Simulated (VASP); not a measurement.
# MgGeP₂: 7 runs along one coordinate

System: MgGeP₂ (I-42d, 8 atoms in the cell).
Method: Kohn-Sham DFT of a periodic cell, PBE, VASP PAW PBE potentials, recommended, no spin polarisation (VASP 6.6.1).

The 7 runs differ only in the geometry, by an even scaling of the cell at fixed fractional positions. The structure derives from a Materials Project entry.

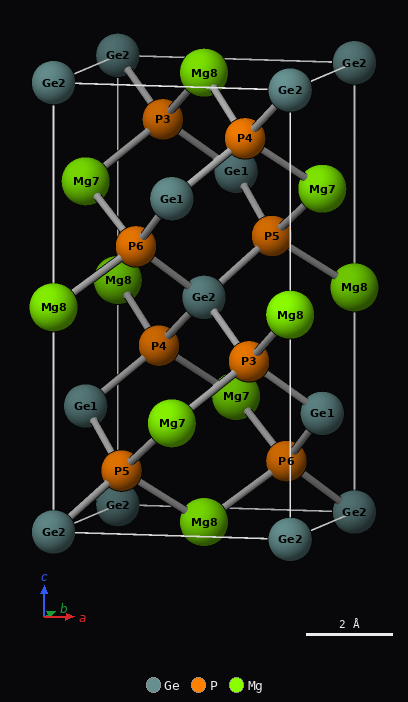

Figure 1. The structure of run 4 (ball-and-stick view of the cell 2 times as large as that of the calculation, set on its symmetry axes, seen slightly off an axis; atoms are numbered from 1 in the order of the input).

### INCAR of run 4
```
SYSTEM = MgGeP2
PREC = Accurate
ENCUT = 520
EDIFF = 1E-7
ISMEAR = -1
SIGMA = 0.05
LREAL = .False.
LASPH = .True.
NELM = 60
ALGO = Normal
ISIF = 2
LWAVE = .False.
LCHARG = .True.
GGA = PE
LELF = .True.
LVHAR = .True.
NBANDS = 36
```

### KPOINTS of run 4
```
regular mesh
0
Gamma
  7 7 7
  0 0 0
```

### POSCAR of run 4
```
MgGeP2
1.0
   -2.8796417686      2.8796417686      5.3120331278
    2.8796417686     -2.8796417686      5.3120331278
    2.8796417686      2.8796417686     -5.3120331278
Ge P Mg
2 4 2
Direct
    0.7500000000      0.2500000000      0.5000000000
    0.0000000000      0.0000000000      0.0000000000
    0.6554368600      0.1250000000      0.0304368600
    0.0945631400      0.6250000000      0.9695631400
    0.3750000000      0.3445631400      0.4695631400
    0.8750000000      0.9054368600      0.5304368600
    0.2500000000      0.7500000000      0.5000000000
    0.5000000000      0.5000000000      0.0000000000
```

Command:
```bash
cat potpaw_PBE.64/Ge_d/POTCAR potpaw_PBE.64/P/POTCAR potpaw_PBE.64/Mg/POTCAR > POTCAR
mpirun -np 1 vasp_std > vasp.out
```

Run 5 has the same physical settings and fractional positions; its lattice vectors (Å) are:
```
  -2.898713    2.898713    5.347213
   2.898713   -2.898713    5.347213
   2.898713    2.898713   -5.347213
```

### Results, with one run withheld

```csv
run,volume per atom (Å³),"free energy per atom, from the lowest run given (meV)",pressure (GPa),gap on the mesh (eV)
1,20.703,36.09,6.84,1.35
2,21.144,19.86,4.93,1.40
3,21.584,8.61,3.22,1.44
4,22.025,1.84,1.67,1.48
5,22.465,?,?,?
6,22.906,0.00,−0.97,1.50
7,23.346,4.17,−2.09,1.39
```

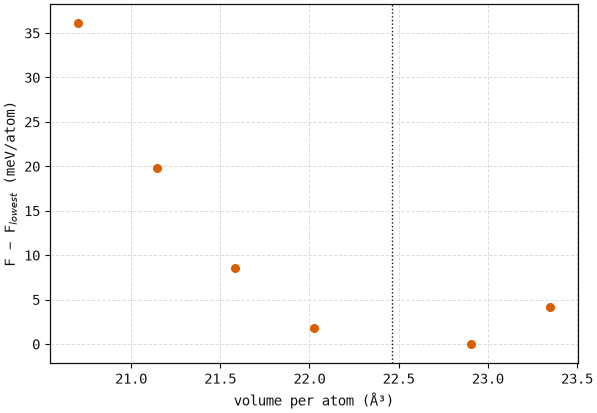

Figure 2. Free energy per atom of the runs given; the dotted line marks run 5.

Estimate the energy of run 5 from the others.

A cubic polynomial in V^(−2/3) (the Birch–Murnaghan form), fitted to the 6 runs given, misses them by at most 0.01 meV per atom. With x = V^(−2/3) − 0.12768 Å⁻², it reads F = 3.0854 + 3313.3 x + 6.7349e+05 x² + 7.8441e+05 x³ (meV per atom). At run 5 it gives −0.90 meV per atom, and the run itself gives −0.90. The slope of the fit gives a pressure −dF/dV of 0.31 GPa there, and the run prints 0.28 GPa. The fit has its minimum at 22.571 Å³ per atom, where V d²F/dV² gives 66 GPa. Cell shape and fractional positions are held, so this is the stiffness under even scaling; the relaxed bulk modulus wasn't computed. The gap on the mesh lies between 1.35 eV (run 1) and 1.50 eV (run 6); run 5 has 1.50 eV. These are gaps of this functional on this mesh, which can miss the band edges; they aren't the measured gap.

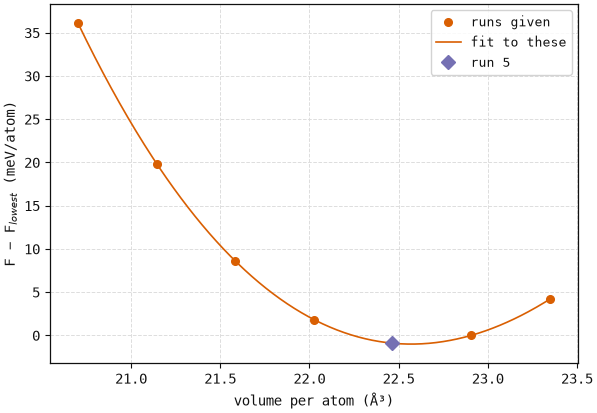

Figure 3. The fit and the withheld run.

### OSZICAR and lines of OUTCAR (run 5)
```
N       E                     dE             d eps       ncg     rms          rms(c)
DAV:   1     0.426517286109E+03    0.42652E+03   -0.23084E+04  3652   0.226E+03
DAV:   2     0.383050032006E+02   -0.38821E+03   -0.36889E+03  2928   0.676E+02
DAV:   3    -0.331506425271E+02   -0.71456E+02   -0.70280E+02  3356   0.158E+02
DAV:   4    -0.372616459158E+02   -0.41110E+01   -0.40906E+01  3680   0.446E+01
DAV:   5    -0.373691066975E+02   -0.10746E+00   -0.10733E+00  3544   0.739E+00    0.849E+00
DAV:   6    -0.362900755944E+02    0.10790E+01   -0.18468E+00  3936   0.764E+00    0.537E+00
DAV:   7    -0.361565512848E+02    0.13352E+00   -0.80952E-01  3244   0.290E+00    0.220E+00
DAV:   8    -0.361570158957E+02   -0.46461E-03   -0.54550E-02  4056   0.194E+00    0.431E-01
DAV:   9    -0.361584771147E+02   -0.14612E-02   -0.69041E-03  3824   0.801E-01    0.136E-01
DAV:  10    -0.361588481956E+02   -0.37108E-03   -0.72434E-04  3860   0.149E-01    0.654E-02
DAV:  11    -0.361590834217E+02   -0.23523E-03   -0.29473E-04  3192   0.121E-01    0.124E-02
DAV:  12    -0.361590859538E+02   -0.25321E-05   -0.17044E-05  3748   0.268E-02    0.125E-02
DAV:  13    -0.361590879788E+02   -0.20250E-05   -0.53241E-06  3176   0.116E-02    0.658E-03
DAV:  14    -0.361590877141E+02    0.26465E-06   -0.40074E-07  3340   0.506E-03    0.247E-03
DAV:  15    -0.361590877112E+02    0.29004E-08   -0.62050E-08  1928   0.181E-03
   1 F= -.36159088E+02 E0= -.36159088E+02  d E =-.108852E-07
[... from OUTCAR:]
  free energy    TOTEN  =       -36.15908771 eV
  energy without entropy =      -36.15908770  energy(sigma->0) =      -36.15908771
 E-fermi :   4.1492     XC(G=0):  -9.0188     alpha+bet : -9.4412
  free  energy   TOTEN  =       -36.1590877112 eV
  energy  without entropy=      -36.1590877003  energy(sigma->0) =      -36.15908771
```

Wall time of the runs with 8 atoms in the input: PBE single point, 5.4 min; PBE equation of state (6 runs), 5.3 to 7.9 min each. They ran on one MPI rank of Intel Xeon Platinum 8488C (Sapphire Rapids). This isn't a like-for-like benchmark. The hosts were shared with other jobs, which can slow a run.
